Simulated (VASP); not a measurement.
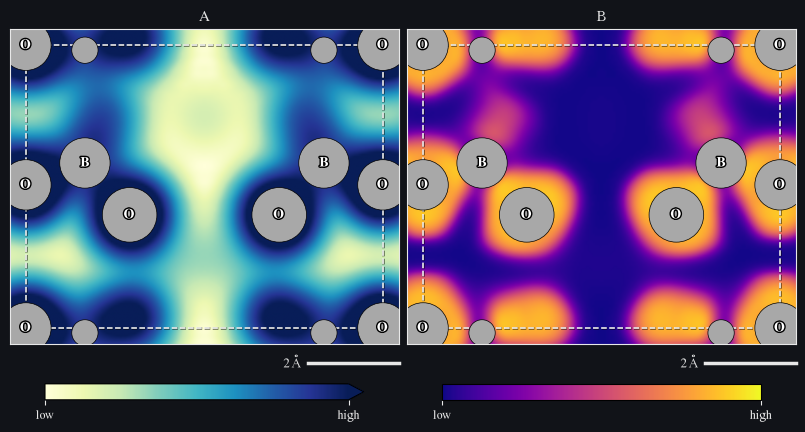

B2O3: 2 fields on the (011) plane of the conventional cell, with unlabelled colour scales. Grey discs cover the atomic cores.

Space group Cmc2₁; a structure from a database of computed crystals, not necessarily the ambient phase.

Computed with Kohn-Sham DFT of a periodic cell, PBEsol, VASP PAW PBE potentials, recommended in VASP.

**Match the panels to the quantities (electron localisation function and valence pseudo-density).**

Panel A: valence pseudo-density. Panel B: electron localisation function. From the grid: B–O (1.38 Å): the density is about 2 e/Å³ at the midpoint; the ELF peaks at about 0.90 between the atoms (a polar covalent bond). B–O (1.51 Å): ρ at the midpoint is about 1.5 e/Å³; the ELF peaks at about 0.90 between the atoms, as expected for a polar covalent bond.

Cost: the PBEsol single point behind this (10 atoms in its input) needed 75 s of wall time on one MPI rank of AMD EPYC 9R45 (Zen 5). Launch command: `mpirun -np 1 vasp_std > vasp.out`. The host was shared with other jobs.
